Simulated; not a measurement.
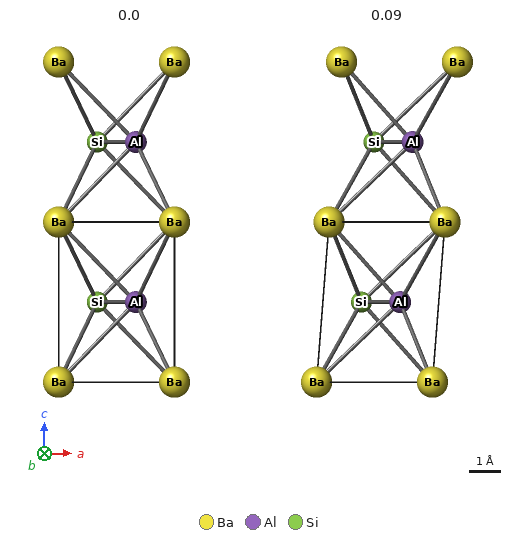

A crystal of BaAlSi (set up in P-6m2), under shear of c along a (cell held, atoms relaxed), with energies (extrapolated to zero smearing) counted from the relaxed crystal, which is the row at zero. The picture shows the first and the last member. The picture is a ball-and-stick view of the cell of the calculation, repeated 1 × 1 × 2 with one cell outlined, seen along the b axis.

Computed with an electronic-structure code: DFT PBE, scalar-relativistic, plane waves, PAW. (plane-wave cutoff 420 eV; k-point mesh 12 × 12 × 8; occupations gaussian; smearing width 0.1 eV; no spin polarisation; atoms relaxed in a fixed cell; force threshold 0.008 eV/Å)

```
strain  energy (meV/atom)  a (Å)  c (Å)
   0.0               0.00  4.318  5.167
 0.015               0.70  4.318  5.168
  0.03               2.78  4.318  5.170
 0.045                  ?      ?      ?
  0.06              11.10  4.318  5.176
  0.09              24.88  4.318  5.188
```

Q: One row is withheld. What does the calculation give there?

A: A parabola through three neighbouring rows (0.015, 0.03, 0.06) gives, with Lagrange weights, (−0.3333)(0.70) + (1.0000)(2.78) + (0.3333)(11.10) = 6.25 meV/atom. The calculation gives 6.25 meV/atom (a = 4.318 Å, c = 5.172 Å). The estimate is right to the digits shown. From the first member to the last: Al–Ba 3.590 → 3.737 Å, Ba–Si 3.590 → 3.734 Å, Ba–Si 3.590 → 3.455 Å.

The whole series:

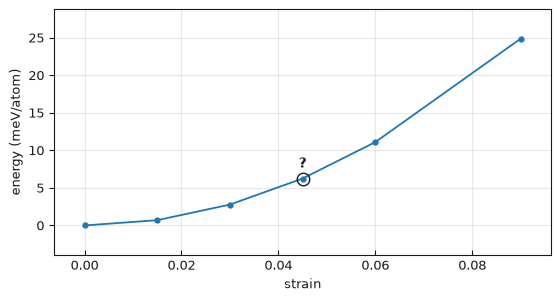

Wall time of the runs with 3 atoms in the input, where recorded: PBE single point, 14 s; PBE relaxation (5 runs), 86 to 95 s each. They ran on one thread (processor not recorded). Each time covers all that its run computed. The program was a development build.
